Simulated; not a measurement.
## Band-structure calculation, with input and output: TiPbO3 (part 2 of 2)

TiPbO3 (slab, 20 atoms in the cell); DFT PBE, scalar-relativistic, plane waves, PAW, no spin polarisation; cutoff 420 eV, 6×5×1 k-mesh, Gaussian smearing of 0.05 eV. The structure derives from an entry of the Crystallography Open Database. It belongs to a series of runs on one base structure; here: bands of the relaxed slab.

Geometry of the input (Å; fractional positions):
```
4.7790  0.0000  0.0000
0.0000  5.4297  0.0000
0.0000  0.0000  24.5019
O  0.4586  0.7545  0.3079
O  0.4586  0.2455  0.3079
Ti 0.5326  0.0000  0.3543
Pb 0.0985  0.5000  0.3144
O  0.9150  0.0000  0.3644
O  0.4131  0.2435  0.4229
O  0.4131  0.7565  0.4229
Ti 0.4861  0.5000  0.4669
Pb 0.0205  0.0000  0.4525
O  0.8670  0.5000  0.4783
O  0.3763  0.7422  0.5390
O  0.3763  0.2578  0.5390
Ti 0.4460  0.0000  0.5833
Pb -0.0208  0.5000  0.5675
O  0.8270  0.0000  0.5977
O  0.3344  0.2302  0.6534
O  0.3344  0.7698  0.6534
Ti 0.4291  0.5000  0.6904
Pb -0.0773  0.0000  0.6864
O  0.7868  0.5000  0.7082
```

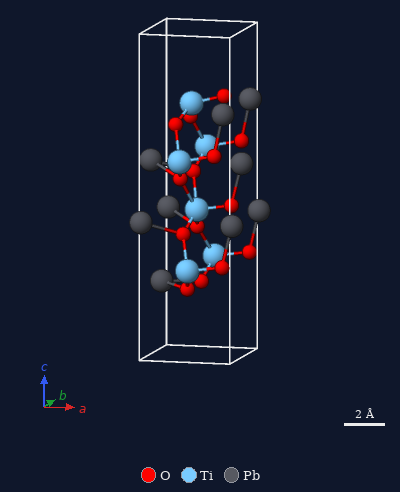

*The input geometry (ball-and-stick view of the cell of the calculation, with the vacuum cut short, seen slightly off an axis). An atom can appear more than once, as a periodic image.*

Output, continued:
```
  k-point 0: bands = ["-56.3031", "-55.9614", "-55.0936", "-54.0128", "-32.7894", "-32.7167", "-32.6775", "-32.3608", "-32.2763", "-32.2697", "-31.4924", "-31.4134", "-31.4112", "-30.3813", "-30.3786", "-30.3613", "-17.4626", "-17.0992", "-16.7189", "-16.3655", "-16.3484", "-16.0968", "-15.8911", "-15.8175", "-15.7956", "-15.6201", "-15.6175", "-15.4741", "-15.2124", "-15.1454", "-15.0342", "-14.8290", "-14.7907", "-14.7548", "-14.7223", "-14.6652", "-14.5875", "-14.2609", "-13.8369", "-13.8066", "-13.7741", "-13.7592", "-13.6865", "-13.6306", "-13.6260", "-13.3384", "-13.1422", "-12.7444", "-6.8890", "-6.0970", "-5.1558", "-4.5614", "-4.2004", "-3.6054", "-3.4388", "-3.4363", "-2.9516", "-2.7231", "-2.6552", "-2.5435", "-2.4748", "-2.4410", "-2.3312", "-2.2613", "-2.1821", "-2.1056", "-1.7594", "-1.7365", "-1.6159", "-1.5767", "-1.4407", "-1.3719", "-1.3548", "-1.1637", "-1.0970", "-0.7759", "-0.4814", "-0.3331", "-0.3056", "-0.1435", "-0.0841", "-0.0806", "0.0136", "0.0728", "0.3399", "0.7352", "0.9643", "1.7919", "1.9896", "3.1196", "3.2161", "3.4485", "3.6047", "3.9576", "4.0000", "4.0702", "4.6150", "4.7421", "4.7487", "4.8765", "4.9969", "5.0466", "5.0713", "5.0889", "5.1888", "5.2704", "5.8037", "5.9237", "5.9500", "6.0219", "6.2151", "6.3211", "6.6285", "6.6564", "6.7200", "6.9071", "6.9863", "7.2159", "7.2510", "7.5136", "7.6942", "7.8538", "8.4304", "8.7332", "8.7771", "8.9613", "9.1439", "9.8319", "9.9112", "10.1322", "10.2128", "10.4104", "10.9499", "10.9942"]
  k-point 1: bands = ["-56.3031", "-55.9614", "-55.0936", "-54.0128", "-32.7899", "-32.7167", "-32.6774", "-32.3608", "-32.2766", "-32.2695", "-31.4924", "-31.4137", "-31.4112", "-30.3812", "-30.3785", "-30.3615", "-17.4021", "-17.0889", "-16.7726", "-16.3367", "-16.3201", "-16.0855", "-15.9213", "-15.8188", "-15.7980", "-15.6892", "-15.5810", "-15.4509", "-15.2053", "-15.1374", "-15.0636", "-14.8298", "-14.7920", "-14.7718", "-14.7220", "-14.6726", "-14.5857", "-14.2523", "-13.8371", "-13.8138", "-13.7909", "-13.7551", "-13.6877", "-13.6317", "-13.6163", "-13.3277", "-13.1522", "-12.7610", "-6.9857", "-6.1574", "-5.2183", "-4.5831", "-4.1224", "-3.7189", "-3.4754", "-3.3165", "-2.9803", "-2.8213", "-2.6976", "-2.5830", "-2.4528", "-2.3783", "-2.2616", "-2.1454", "-2.1148", "-1.9252", "-1.8477", "-1.8178", "-1.6137", "-1.4634", "-1.4183", "-1.3086", "-1.1981", "-1.1361", "-0.9820", "-0.8110", "-0.5567", "-0.3649", "-0.2676", "-0.2202", "-0.0742", "-0.0396", "0.0350", "0.2277", "0.4465", "0.7592", "0.9702", "1.5852", "2.0079", "2.7362", "3.3943", "3.5758", "3.6806", "3.7813", "4.0089", "4.2550", "4.3702", "4.6220", "4.6428", "4.8158", "4.9306", "4.9791", "5.0623", "5.1641", "5.2622", "5.5022", "5.6211", "5.7493", "6.0036", "6.1178", "6.2153", "6.2524", "6.3600", "6.6758", "6.7257", "6.7307", "6.9363", "7.0829", "7.3329", "7.5640", "7.6638", "8.0084", "8.0438", "8.3334", "8.8529", "9.1279", "9.3585", "9.8378", "10.1085", "10.2351", "10.3659", "10.4310", "10.6572", "11.0935"]
  k-point 2: bands = ["-56.3031", "-55.9614", "-55.0936", "-54.0128", "-32.7907", "-32.7167", "-32.6773", "-32.3608", "-32.2771", "-32.2692", "-31.4924", "-31.4141", "-31.4110", "-30.3812", "-30.3784", "-30.3618", "-17.2723", "-17.0639", "-16.8979", "-16.2908", "-16.2591", "-16.0660", "-15.9842", "-15.8202", "-15.8098", "-15.7463", "-15.5724", "-15.4040", "-15.1937", "-15.1302", "-15.1144", "-14.8307", "-14.8102", "-14.7851", "-14.7132", "-14.6915", "-14.5840", "-14.2380", "-13.8414", "-13.8374", "-13.7970", "-13.7527", "-13.6886", "-13.6276", "-13.6087", "-13.3066", "-13.1719", "-12.7879", "-7.1285", "-6.2511", "-5.3143", "-4.6197", "-3.9925", "-3.8294", "-3.5081", "-3.2795", "-2.9472", "-2.9155", "-2.6947", "-2.5477", "-2.4795", "-2.3478", "-2.1922", "-2.0693", "-2.0269", "-1.9325", "-1.8208", "-1.7107", "-1.6055", "-1.4807", "-1.2769", "-1.1776", "-1.1002", "-0.9139", "-0.8713", "-0.7104", "-0.6795", "-0.5269", "-0.3605", "-0.1673", "-0.0841", "-0.0478", "0.1956", "0.3815", "0.6352", "0.9378", "1.1181", "1.1934", "1.9315", "2.4255", "3.2450", "3.5917", "3.6659", "3.8635", "4.0907", "4.1270", "4.3975", "4.5024", "4.5788", "4.7751", "4.8291", "4.9708", "5.1835", "5.2175", "5.3602", "5.3894", "5.6401", "5.7514", "5.8031", "5.8853", "6.0521", "6.0800", "6.2552", "6.4264", "6.7057", "6.7938", "6.8605", "6.9591", "7.1815", "7.7093", "7.7773", "7.8634", "8.0851", "8.2970", "8.6124", "9.0678", "9.4669", "9.5582", "9.7178", "10.4744", "10.5745", "10.7286", "10.9090", "11.0981"]
  k-point 11: bands = ["-56.3031", "-55.9613", "-55.0936", "-54.0127", "-32.7904", "-32.7193", "-32.6782", "-32.3650", "-32.2768", "-32.2691", "-31.4967", "-31.4139", "-31.4109", "-30.3857", "-30.3782", "-30.3616", "-17.2224", "-17.0107", "-16.9484", "-16.2413", "-16.1793", "-16.0512", "-15.9533", "-15.8161", "-15.7976", "-15.7345", "-15.5582", "-15.3812", "-15.2125", "-15.1855", "-15.0201", "-14.8287", "-14.8194", "-14.7724", "-14.7670", "-14.6316", "-14.5189", "-14.2604", "-13.8509", "-13.8309", "-13.7790", "-13.7536", "-13.6921", "-13.6086", "-13.5583", "-13.3667", "-13.1906", "-12.7121", "-7.4079", "-6.5869", "-5.6340", "-4.9109", "-4.4146", "-4.0526", "-3.6223", "-3.3965", "-3.2406", "-3.0252", "-2.8335", "-2.5551", "-2.5456", "-2.4157", "-2.2750", "-2.1626", "-2.0363", "-1.8823", "-1.8039", "-1.5909", "-1.4449", "-1.3379", "-1.3176", "-1.2131", "-1.0306", "-0.9377", "-0.8708", "-0.8534", "-0.7532", "-0.4288", "-0.3690", "-0.1730", "0.0509", "0.2029", "0.2588", "0.3543", "0.6994", "1.0114", "1.2600", "1.4202", "1.9373", "2.9591", "3.3401", "3.4436", "3.5866", "3.9187", "4.0723", "4.3525", "4.4799", "4.7002", "4.7988", "4.8177", "5.0803", "5.2031", "5.2880", "5.5083", "5.6045", "5.8003", "5.9268", "6.0206", "6.0942", "6.1651", "6.3193", "6.4179", "6.6431", "6.8836", "6.9239", "7.0527", "7.1068", "7.2098", "7.3498", "7.5535", "7.7383", "7.8512", "7.9791", "8.2661", "8.5409", "8.5535", "8.6453", "9.3784", "9.5125", "9.9103", "10.0166", "10.3289", "10.5118", "10.6470"]
--- Löwdin populations: 20 sites ---
  site symbol       q [e]
     0      O      6.6077
     1      O      6.6077
     2     Ti     10.7290
     3     Pb     12.9252
     4      O      6.7087
     5      O      6.6706
     6      O      6.6706
     7     Ti     10.7172
     8     Pb     13.1011
     9      O      6.6990
    10      O      6.6759
    11      O      6.6759
    12     Ti     10.7129
    13     Pb     13.0968
    14      O      6.7010
    15      O      6.6843
    16      O      6.6843
    17     Ti     10.8067
    18     Pb     13.1407
    19      O      6.7078
  spilling = 0.003846 (of n_electrons = 176.000000)
```

File populations.tsv:
```
# site	symbol	l	j	q
# orbitals = lowdin
# n_electrons = 176.000000
# spilling = 0.003846
0	O	0_2S	-	1.799830
0	O	1_2P	-	4.807886
1	O	0_2S	-	1.799830
1	O	1_2P	-	4.807886
2	Ti	0_3S	-	1.935385
2	Ti	0_4S	-	0.413485
2	Ti	1_3P	-	5.977118
2	Ti	2_3D	-	2.403036
3	Pb	0_6S	-	1.902616
3	Pb	1_6P	-	1.031813
3	Pb	2_5D	-	9.990797
4	O	0_2S	-	1.797832
4	O	1_2P	-	4.910860
5	O	0_2S	-	1.783015
5	O	1_2P	-	4.887574
6	O	0_2S	-	1.783015
6	O	1_2P	-	4.887574
7	Ti	0_3S	-	1.932741
7	Ti	0_4S	-	0.418814
7	Ti	1_3P	-	5.977223
7	Ti	2_3D	-	2.388439
8	Pb	0_6S	-	1.854049
8	Pb	1_6P	-	1.256109
8	Pb	2_5D	-	9.990943
9	O	0_2S	-	1.797322
9	O	1_2P	-	4.901702
10	O	0_2S	-	1.787404
10	O	1_2P	-	4.888469
11	O	0_2S	-	1.787404
11	O	1_2P	-	4.888469
12	Ti	0_3S	-	1.931486
12	Ti	0_4S	-	0.423086
12	Ti	1_3P	-	5.978719
12	Ti	2_3D	-	2.379630
13	Pb	0_6S	-	1.861790
13	Pb	1_6P	-	1.243283
13	Pb	2_5D	-	9.991678
14	O	0_2S	-	1.797510
14	O	1_2P	-	4.903442
15	O	0_2S	-	1.790054
15	O	1_2P	-	4.894253
16	O	0_2S	-	1.790054
16	O	1_2P	-	4.894253
17	Ti	0_3S	-	1.944373
17	Ti	0_4S	-	0.403625
17	Ti	1_3P	-	5.972640
17	Ti	2_3D	-	2.486044
18	Pb	0_6S	-	1.862274
18	Pb	1_6P	-	1.286933
18	Pb	2_5D	-	9.991528
19	O	0_2S	-	1.832756
19	O	1_2P	-	4.875082
```

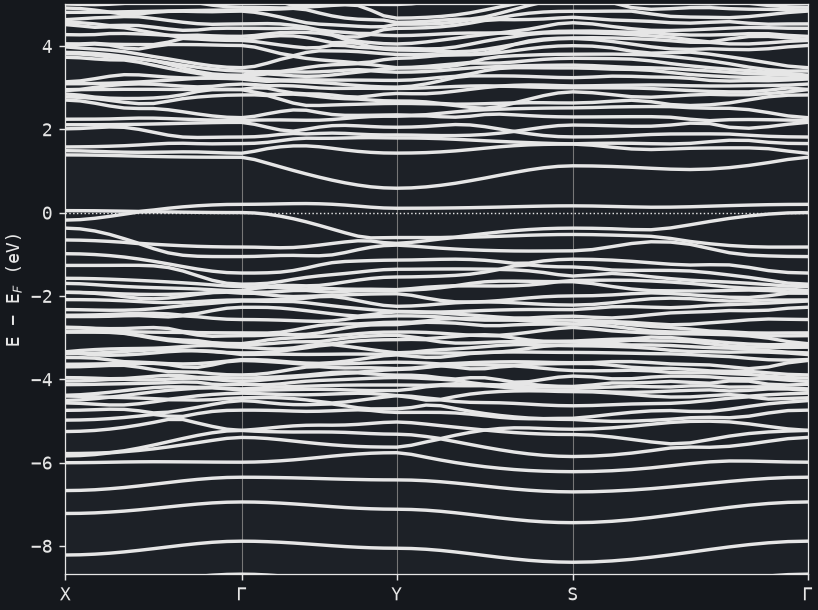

*Band structure along X–Γ–Y–S–Γ, with energies from the Fermi level.*

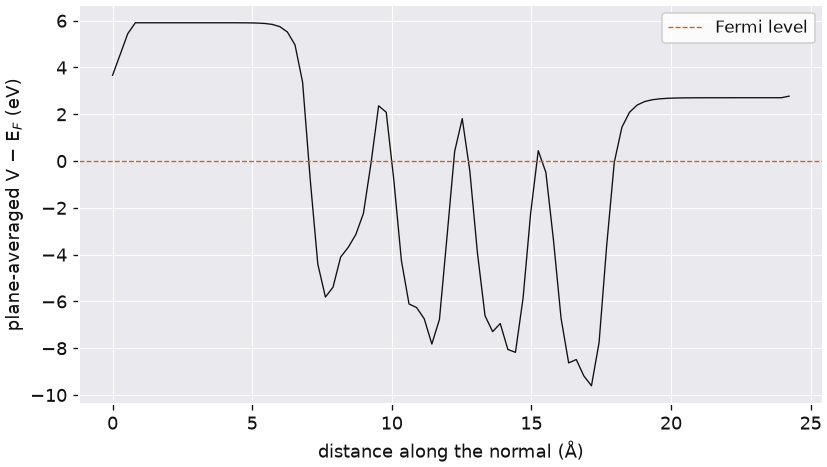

*Plane average of the electrostatic potential energy of an electron across the cell, from the Fermi level.*

The vacuum level lies 2.70 eV above the Fermi level on the upper side and 5.91 eV on the lower.

Results in brief:

- outcome: converged
- electrons treated: 176
- free energy: −64444.7692 eV
- work function, top face: 2.70 eV
- work function, bottom face: 5.91 eV
- Fermi energy: 1.788 eV
- gap on the k-point mesh: none (metallic)
- work function (upper face): 2.70 eV
- largest force (length of the vector): 0.022 eV/Å
- wall time: 2.3 min (CPU time 9.1 min)
- peak memory: 3.8 GiB

Notes:

Spin–orbit coupling is left out, which matters for Pb.

Hardware used: 4 threads of Intel Xeon Platinum 8488C (Sapphire Rapids). The host was shared with other jobs. The program was a development build.
